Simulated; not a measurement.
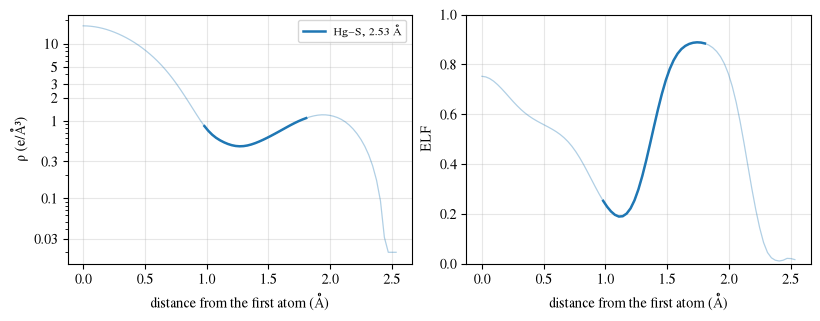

Figure 1: HgS. Valence pseudo-density and ELF along straight lines between neighbouring atoms. Thin, pale parts lie inside the atomic spheres.

Space group F-43m.

These are results of an electronic-structure code, Kohn-Sham DFT of a periodic cell, r2SCAN50, built-in PAW, not measurements.

The density is the valence pseudo-density of a PAW calculation; it isn't the true density close to the nuclei.

What can be read from the curves?

Answer. Hg–S (2.53 Å): the density is about 0.47 e/Å³ at the midpoint; the ELF peaks at about 0.90 in the valence shell of S, 0.8 Å from its nucleus, and drops to about 0.20 between the two atoms.

Cost: the r2SCAN50 band structure behind this (2 atoms in its input) took 1.9 min of wall time on 2 threads of Intel Xeon at 2.7 GHz, with a peak memory of 0.86 GiB. The host was shared with other jobs. The program was a development build.
